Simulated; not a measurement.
```
Pb Ga O
1.0
    -4.82909   -1.54163   -5.71515
    -6.22706    4.62490   -0.00623
     1.39797    6.16653   -5.70892
Pb Ga O
1 15 24
Direct
  0.63585 0.67233 0.65424
  0.90966 0.41147 0.40771
  0.15320 0.16333 0.16461
  0.39531 0.91837 0.92209
  0.60153 0.08548 0.08680
  0.84808 0.83487 0.84124
  0.10549 0.58377 0.58658
  0.35068 0.33050 0.33668
  0.46276 0.71287 0.32126
  0.71685 0.46363 0.08292
  0.96886 0.21308 0.83171
  0.20172 0.97255 0.58078
  0.79101 0.04172 0.41573
  0.03496 0.78368 0.17164
  0.27000 0.52718 0.93099
  0.53073 0.26872 0.67190
  0.48076 0.46601 0.77177
  0.74706 0.24718 0.50582
  0.00732 0.98839 0.25701
  0.24722 0.74040 0.00412
  0.75053 0.26188 0.99174
  0.99313 0.00942 0.74751
  0.26695 0.75214 0.50219
  0.49669 0.50458 0.24036
  0.40908 0.93695 0.15261
  0.65647 0.69332 0.91922
  0.93312 0.42062 0.64371
  0.16037 0.18364 0.39933
  0.86017 0.82507 0.59306
  0.09240 0.56519 0.34687
  0.33842 0.30984 0.10554
  0.58940 0.05949 0.85254
  0.06334 0.59684 0.82222
  0.32410 0.35243 0.56192
  0.57685 0.09613 0.31980
  0.82489 0.85647 0.06798
  0.17697 0.15439 0.93501
  0.39975 0.94710 0.68495
  0.69538 0.65223 0.38954
  0.93295 0.39674 0.17831
```

The program warned that a starting moment wasn't kept; spin-polarised, but the moments vanished.

Method: DFT PBE, scalar-relativistic, plane waves, PAW.

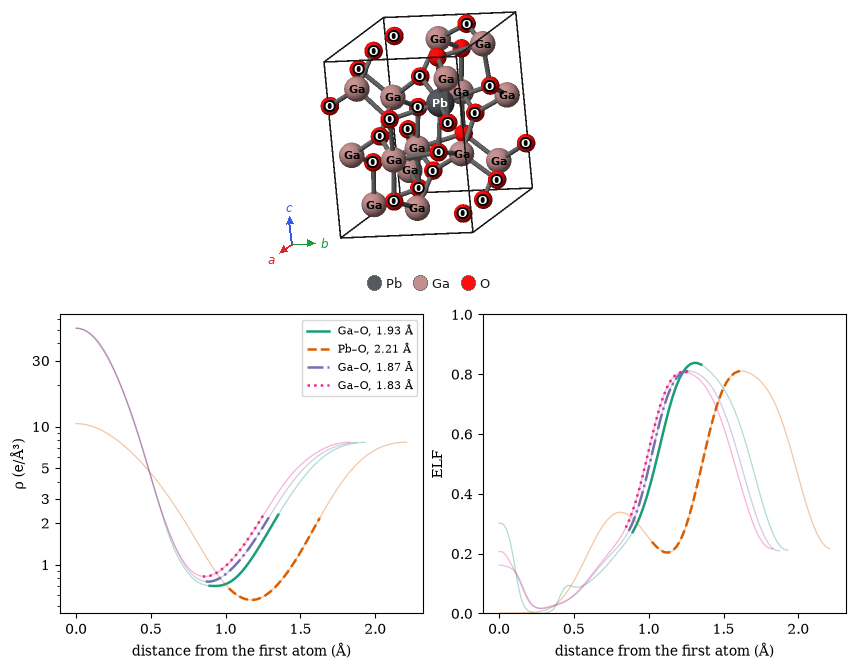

Ga15PbO24 (cell with a defect). Valence pseudo-density and electron localisation function along straight lines between neighbouring atoms. Thin, pale parts lie inside the atomic spheres. The structure is drawn too.

The density is the valence pseudo-density of a PAW calculation; it isn't the true density close to the nuclei.

What can be read from the curves?

Answer. Ga–O (1.93 Å): the density is about 0.71 e/Å³ at the midpoint; the ELF peaks at about 0.85 in the valence shell of O, 0.6 Å from its nucleus, and is about 0.35 at the midpoint.
Pb–O (2.21 Å): the density is about 0.58 e/Å³ at the midpoint; the ELF peaks at about 0.80 in the valence shell of O, 0.6 Å from its nucleus, and drops to about 0.20 between the two atoms.
Ga–O (1.87 Å): ρ at the midpoint is about 0.78 e/Å³; the ELF peaks at about 0.80 in the valence shell of O, 0.6 Å from its nucleus, and is about 0.35 at the midpoint.
Ga–O (1.83 Å): the density is about 0.85 e/Å³ at the midpoint; the ELF peaks at about 0.80 in the valence shell of O, 0.6 Å from its nucleus, and is about 0.40 at the midpoint.

Time and hardware: the PBE relaxation behind this (40 atoms in its input) took 2.3 min on 8 threads of Arm Neoverse V2, with a peak memory of 3.6 GiB. Command: `dft run input.yaml --threads 8 --pin off --max-ram 16384MiB --backend cpu --events-out ev --progress --plain --runs-dir out`. The host was shared, and the program was a development build.
